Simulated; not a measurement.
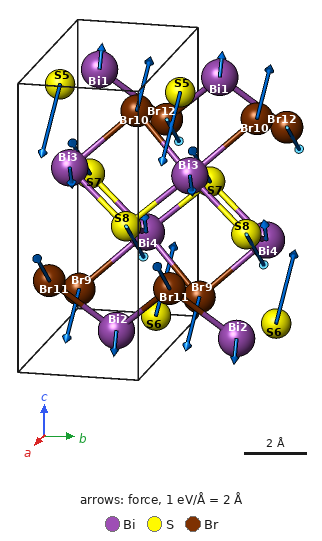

Starting geometry of solid BiSBr (built on the database_62 type) (coarse preliminary run) with the computed forces as blue arrows. Style: ball-and-stick. Shown: the cell of the calculation, repeated 1 × 2 × 1 with one cell outlined, slightly off an axis.

Case: structure reported for this formula (Pnma, No. 62).

These are results of DFT PBE, scalar-relativistic, plane waves, PAW, not measurements.

Input
```yaml
crystal:
  lattice:
    - [8.02, 0.0, 0.0]
    - [0.0, 4.01, 0.0]
    - [0.0, 0.0, 9.7]
  atoms:
    - { symbol: Bi, position: [0.138, 0.25, 0.865] }
    - { symbol: Bi, position: [0.862, 0.75, 0.135] }
    - { symbol: Bi, position: [0.638, 0.25, 0.635] }
    - { symbol: Bi, position: [0.362, 0.75, 0.365] }
    - { symbol: S, position: [0.8, 0.25, 0.96] }
    - { symbol: S, position: [0.2, 0.75, 0.04] }
    - { symbol: S, position: [0.3, 0.25, 0.54] }
    - { symbol: S, position: [0.7, 0.75, 0.46] }
    - { symbol: Br, position: [0.48, 0.25, 0.18] }
    - { symbol: Br, position: [0.52, 0.75, 0.82] }
    - { symbol: Br, position: [0.98, 0.25, 0.32] }
    - { symbol: Br, position: [0.02, 0.75, 0.68] }
basis:
  ecutwfc: 420
kpoints:
  mp_grid: { grid: [2, 4, 2] }
hamiltonian:
  xc: pbe
scf:
  occupations: { method: gaussian, width: 0.1 }
  lower_state_search: "off"
output:
  forces: true
  stress: true
  eigenvalues: true
relax:
  adjacent_minimum: "off"
  f_tol: 0.04
  max_steps: 70
  cell: { stress_tol: 0.4 }
```

Command:
```bash
dft run input.yaml --threads 1 --pin off --max-ram 2560MiB --backend cpu --events-out ev --progress --plain --runs-dir out
```

Q: Is this structure relaxed? If not, where do the atoms go?

A: It isn't relaxed: the largest force vector, on S atoms, is 1.57 eV/Å. The final displacements follow the starting forces only in part (cosine between the two patterns 0.63). After 6 accepted moves (7 points after the start) the energy has fallen by 170 meV per atom. The largest force component goes from 1.3 to 0.034 eV/Å. Pressure: 5.68 GPa at the start and 0.06 GPa at the end. The SCF was repeated once at an unchanged geometry on a basis and grid sized afresh for the cell, which shifted the energy by 0.7 meV per atom at most. The largest moves relative to the cell, 0.43 Å, are those of Br9, Br10, Br11 and Br12. Br11 goes roughly along [3 0 −1]. By element the largest moves are Br 0.43 Å, S 0.27 Å, Bi 0.20 Å. The volume changes by +18.2 %, with a 8.020 → 8.498 Å (+6.0 %), b 4.010 → 4.097 Å (+2.2 %), c 9.700 → 10.588 Å (+9.2 %). Near-neighbour distances that change, for instance: Bi1–S5 2.863 → 2.609 Å, Bi1–Br12 2.852 → 3.039 Å, Bi1–S6 2.674 → 2.759 Å. Among the angles between lasting bonds that change: S8–Bi3–Br10 171.2° → 165.8°, Bi4–Br9–Bi4 89.3° → 84.8°, Br10–Bi3–Br10 89.3° → 84.8°. The space group stays Pnma (No. 62). The run took 120 s on 1 thread of Arm Neoverse V2 (shared host), peak memory 0.66 GiB.
